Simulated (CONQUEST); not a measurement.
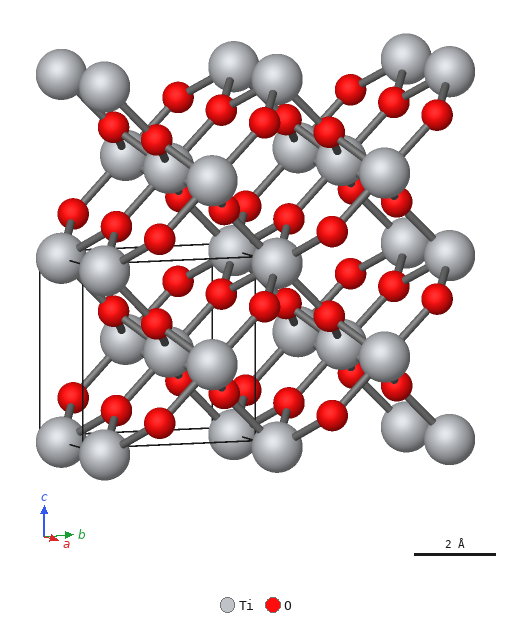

Fig. 1: The structure as given in the input (ball-and-stick view of the cell of the calculation, repeated 2 × 2 × 2, seen slightly off an axis). Near neighbours in the crystal (not all of them lie inside the picture): Ti has 6 O at 1.93 to 2.00 Å; O has 3 Ti at 1.93 to 2.00 Å.

## Converge calculation, with input and output: TiO₂

TiO₂ (P1, 6 atoms in the cell), computed with Kohn-Sham DFT of a periodic cell, PBE, PseudoDojo NC PBE, no spin polarisation (CONQUEST 1.3).

The structure derives from a Materials Project entry. It belongs to a series of runs on one base structure; here: basis = SZ.

Output:
```
Simulation cell dimensions:     5.5921 a0 x     8.6924 a0 x     8.6924 a0

      Atomic coordinates (a0)
         Atom         X         Y         Z  Species
            1    2.7642    0.0210    8.6796        1
            2    0.0054    4.3319    4.3740        1
            3    2.8063    2.6334    6.0757        2
            4    0.0249    6.9700    7.0053        2
            5    5.5882    1.6969    1.7171        2
            6    2.8205    6.0245    2.6476        2

         Monkhorst-Pack mesh:   7 x   4 x   4 gamma-centred
        This calculation includes non-local pseudopotentials,
         with a maximum core radius of      8.22691935

    Job title: TiO2
    Job to be run: static calculation

    Ground state search:
      Support functions represented with PAO basis
      1:1 PAO to SF mapping
      Non-spin-polarised electrons
      Solving for the K matrix using diagonalisation
      Using Fermi-Dirac smearing

    Integration grid size:     32 x   48 x   48

    Integration grid spacing:  0.175 a0 x 0.181 a0 x 0.181 a0

    Number of species:  2
    --------------------------------------------------------
    |   #  mass (au)  Charge (e)  SF Rad (a0)  NSF  Label  |
    --------------------------------------------------------
    |   1     47.880      12.000        8.511   10  Ti     |
    |   2     16.000       6.000        5.252    4  O      |
    --------------------------------------------------------
          SCF tolerance:                 0.00000100
          SCF iterations:               100

    The functional used will be GGA PBE96

           radial cut-off to be used is taken to be max PAO cut-off radius for this species:    8.226919

           greatest ang. mom. for making density from PAOs:  2

           radial cut-off to be used is taken to be max PAO cut-off radius for this species:    4.914330

           greatest ang. mom. for making density from PAOs:  1
    Minimum blocs/proc is     1152. Maximum blocs/proc is     1152
    set_atom_dens: In set_atomic_density, electrons :      48.000000000000
 matrix_size & matrix_size_padH =           36          36

    Screened ion int: energy:    -143.295366291369 Ha

    new_SC_potl: Starting.  Tolerance:  0.10000E-05

    PulayMixSC: Starting Pulay mixing, A_up =  0.500 A_dn =  0.500
    PulayMixSC: Spin non-polarised calculation.
          Harris-Foulkes Energy            :      -185.413863655092257 Ha
          (TS=0 as O(N) or entropic contribution is negligible)
          DFT Total Energy                 :      -184.189904398472748 Ha
          Total number of electrons        :        48.000000000000561
    PulayMixSC: Pulay iteration     1 residual:              0.11039E-01
          Harris-Foulkes Energy            :      -185.492585460394849 Ha
          GroundState Energy (E-(1/2)TS)   :      -185.493221025826955 Ha
          Free Energy (E-TS)               :      -185.493856591259089 Ha
          DFT Total Energy                 :      -180.169815454097005 Ha
          Total number of electrons        :        48.000005799823704
    PulayMixSC: Pulay iteration     2 residual:              0.21517E-01
          Harris-Foulkes Energy            :      -185.107869487432538 Ha
          (TS=0 as O(N) or entropic contribution is negligible)
          DFT Total Energy                 :      -184.727293991877588 Ha
          Total number of electrons        :        48.000005529294896
    PulayMixSC: Pulay iteration     3 residual:              0.59344E-02
          Harris-Foulkes Energy            :      -185.022319670696163 Ha
          (TS=0 as O(N) or entropic contribution is negligible)
          DFT Total Energy                 :      -184.965442041986819 Ha
          Total number of electrons        :        48.000008648085398
    PulayMixSC: Pulay iteration     4 residual:              0.23377E-02
          Harris-Foulkes Energy            :      -185.016997836624114 Ha
          (TS=0 as O(N) or entropic contribution is negligible)
          DFT Total Energy                 :      -184.982830615109947 Ha
          Total number of electrons        :        48.000009066783413
    PulayMixSC: Pulay iteration     5 residual:              0.18133E-02
          Harris-Foulkes Energy            :      -185.013137227529370 Ha
          GroundState Energy (E-(1/2)TS)   :      -185.013137276661723 Ha
          Free Energy (E-TS)               :      -185.013137325794105 Ha
          DFT Total Energy                 :      -184.995003363731655 Ha
          Total number of electrons        :        48.000011172042754
    PulayMixSC: Pulay iteration     6 residual:              0.12737E-02
          Harris-Foulkes Energy            :      -185.010047714439736 Ha
          (TS=0 as O(N) or entropic contribution is negligible)
          DFT Total Energy                 :      -185.008435042225358 Ha
          Total number of electrons        :        48.000010878406727
    PulayMixSC: Pulay iteration     7 residual:              0.37769E-03
          Harris-Foulkes Energy            :      -185.009760407746796 Ha
          (TS=0 as O(N) or entropic contribution is negligible)
          DFT Total Energy                 :      -185.009624414179143 Ha
          Total number of electrons        :        48.000010568579583
    PulayMixSC: Pulay iteration     8 residual:              0.10268E-03
          Harris-Foulkes Energy            :      -185.009736661288514 Ha
          (TS=0 as O(N) or entropic contribution is negligible)
          DFT Total Energy                 :      -185.009728363825275 Ha
          Total number of electrons        :        48.000010602765975
    PulayMixSC: Pulay iteration     9 residual:              0.25032E-04
          Harris-Foulkes Energy            :      -185.009735155611537 Ha
          (TS=0 as O(N) or entropic contribution is negligible)
          DFT Total Energy                 :      -185.009734676265793 Ha
          Total number of electrons        :        48.000010603755136
    PulayMixSC: Pulay iteration    10 residual:              0.58865E-05
          Harris-Foulkes Energy            :      -185.009735095493284 Ha
          (TS=0 as O(N) or entropic contribution is negligible)
          DFT Total Energy                 :      -185.009734925880423 Ha
          Total number of electrons        :        48.000010593316844
    PulayMixSC: Pulay iteration    11 residual:              0.29571E-05
          Harris-Foulkes Energy            :      -185.009735059706713 Ha
          (TS=0 as O(N) or entropic contribution is negligible)
          DFT Total Energy                 :      -185.009735056832199 Ha
          Total number of electrons        :        48.000010590556855
    PulayMixSC: Pulay iteration    12 residual:              0.56502E-06
    PulayMixSC: Reached SCF tolerance of  0.56502E-06 after     12 iterations
      | Number of electrons      =        48.000011
      |* band energy as 2Tr[K.H] =       -44.242303455931669 Ha
      |  screened ion-ion energy =      -143.295366291369390 Ha
      |  Ha correction           =        -1.560937969515092 Ha
      |  XC correction           =         4.088869667414353 Ha
      |* Harris-Foulkes energy   =      -185.009735059706713 Ha
      |* DFT total energy        =      -185.009735056832199 Ha
      |  estimated accuracy      =        -0.000000002874515 Ha

    force: Forces on atoms (Ha/a0)
    force:  Atom   X              Y              Z
    force:     1  -0.0011853963  -0.0040273192   0.0050295630
    force:     2  -0.0009662111   0.0057630478  -0.0062249689
    force:     3   0.0011434684  -0.0026522637   0.0005047222
    force:     4  -0.0001323480   0.0000580680  -0.0027837449
    force:     5   0.0024122996   0.0003936527   0.0012275157
    force:     6  -0.0000090186   0.0019557446   0.0006055304

    force: Maximum force :        0.00622497(Ha/a0) on atom         2 in z direction
    force: Force Residual:        0.00489655 Ha/a0
    force: Total stress:         -0.50346866    -0.03990776    -0.16146065 GPa
                            -0.03990776    -2.13186738     0.12296950
                            -0.16146065     0.12296950    -2.08169259
    force: Average pressure:      1.57234287 GPa

    force: Finished force
    get_E_and_F: Change in energy during last step of electronic optimisation:  0.35787E-07

    BIBLIOGRAPHY: Please consider citing the following references in the conquest.bib file

    CONQUEST:         Bowler2002pt, Miyazaki2004, Nakata2020
    Basis:            Bowler2019
    DM:               Bowler:2006xr
    Pseudopotentials: Hamann2013, Bowler2019
    XC functional:    Perdew1996
```

File coords.dat:
```
    5.5921031727     0.0000000000     0.0000000000
    0.0000000000     8.6924327602     0.0000000000
    0.0000000000     0.0000000000     8.6924327602
6
  0.4943070000   0.0024170000   0.9985210000 1 T T T
  0.0009700000   0.4983520000   0.5031950000 1 T T T
  0.5018360000   0.3029510000   0.6989670000 2 T T T
  0.0044560000   0.8018510000   0.8059060000 2 T T T
  0.9993070000   0.1952210000   0.1975390000 2 T T T
  0.5043800000   0.6930770000   0.3045860000 2 T T T
```

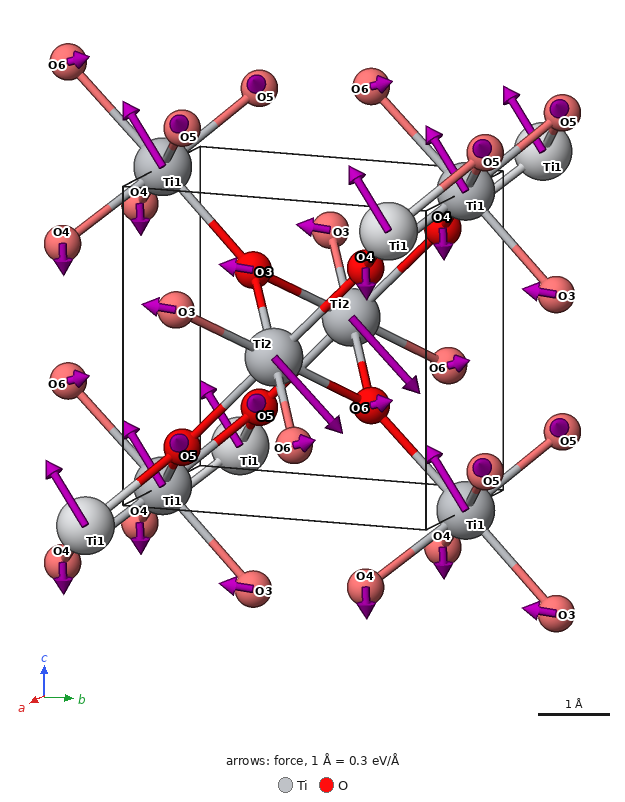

Fig. 2: Forces on the atoms as pink arrows (ball-and-stick view of the cell of the calculation, seen slightly off an axis; neighbours outside the cell are drawn fainter; atoms are numbered from 1 in the order of the input). The largest act on Ti2 (0.44 eV/Å); Ti1 (0.34 eV/Å); O3 (0.15 eV/Å); O4, O5 (0.14 eV/Å). The geometry is not a stationary point of this energy.

This output came from the following input.

Input:
```
IO.Title TiO2
IO.Coordinates coords.dat
IO.FractionalAtomicCoords T
IO.Iprint 2
IO.Iprint_init 1
General.NumberOfSpecies 2
General.PseudopotentialType hamann
AtomMove.TypeOfRun static
AtomMove.FullStress T
Grid.GridCutoff 150
DM.SolutionMethod diagon
Diag.MPMesh T
Diag.GammaCentred T
Diag.MPMeshX 7
Diag.MPMeshY 4
Diag.MPMeshZ 4
Diag.kT 0.00183747
minE.SCTolerance 1e-6
SC.MaxIters 100
IO.AtomChargeOutput T
%block ChemicalSpeciesLabel
1 47.880 Ti
2 16.000 O
%endblock
```

Run as:
```bash
OMP_NUM_THREADS=1 Conquest
```

Summary:

| quantity | value |
| --- | --- |
| outcome | converged |
| space group (tolerance 0.01 Å) | P1 (1) |
| electrons treated | 48 |
| free energy | −5034.3714 eV |
| Fermi energy of the self-consistent step | −6.863 eV |
| gap on the k-point mesh | 1.31 eV |
| pressure | 1.57 GPa |
| largest force (length of the vector) | 0.439 eV/Å |
| hardware | 1 thread of AMD EPYC (Zen 3), 24 GiB of memory available, shared host |
| wall time | 46 s |
| peak memory | 0.44 GiB |

Remarks:

Points of doubt noted for this run: small atomic basis.
